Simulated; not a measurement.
Here is a crystal structure:

```yaml
crystal:
  lattice:
    - [4.00300, 0.00000, 0.00000]
    - [0.00000, 4.00300, 0.00000]
    - [0.00000, 0.00000, 4.00300]
  atoms:
    - { symbol: Sr, position: [0.50000, 0.50000, 0.50000] }
    - { symbol: Cd, position: [0.00000, 0.00000, 0.00000] }
```

What would you see if this were drawn?

Its composition is SrCd. The symmetry is that of Pm-3m (No. 221), on a primitive cubic lattice. In terms of structure types, this is caesium chloride (CsCl, B2) type. In the cell are 1 Sr, 1 Cd, which makes 1 formula unit. Around each Sr lie eight Cd in a cubic arrangement at 3.47 Å. The neighbours of Cd are eight Sr in a cubic arrangement at 3.47 Å. The bonds build a three-dimensional framework.

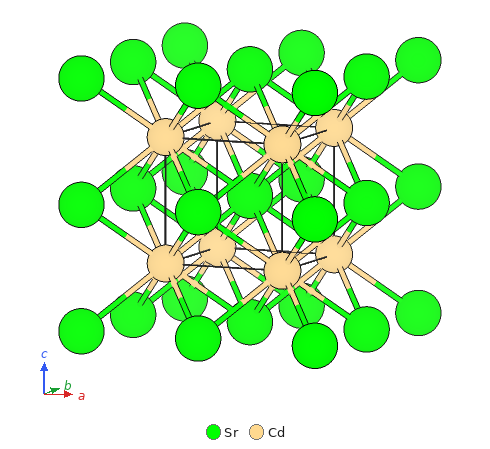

We look at a ball-and-stick model of the crystal slightly off an axis. The box is the conventional unit cell; atoms on or close to its faces, edges and corners are drawn wherever they repeat. Bonded atoms from the next cells complete the picture.

The structure was taken from a structure as deposited in the Crystallography Open Database. Earlier steps of the study may have refined or changed the cell and positions. An electronic-structure calculation with the program was run on it.

Timing: the r2SCAN single point behind this (2 atoms in its input) took 3.6 s (wall time) on one thread (processor not recorded). Command: `dft run input.yaml --threads 1 --pin off --max-ram 1331MiB --backend cpu --events-out ev --progress --plain --runs-dir out`. The program was a development build.
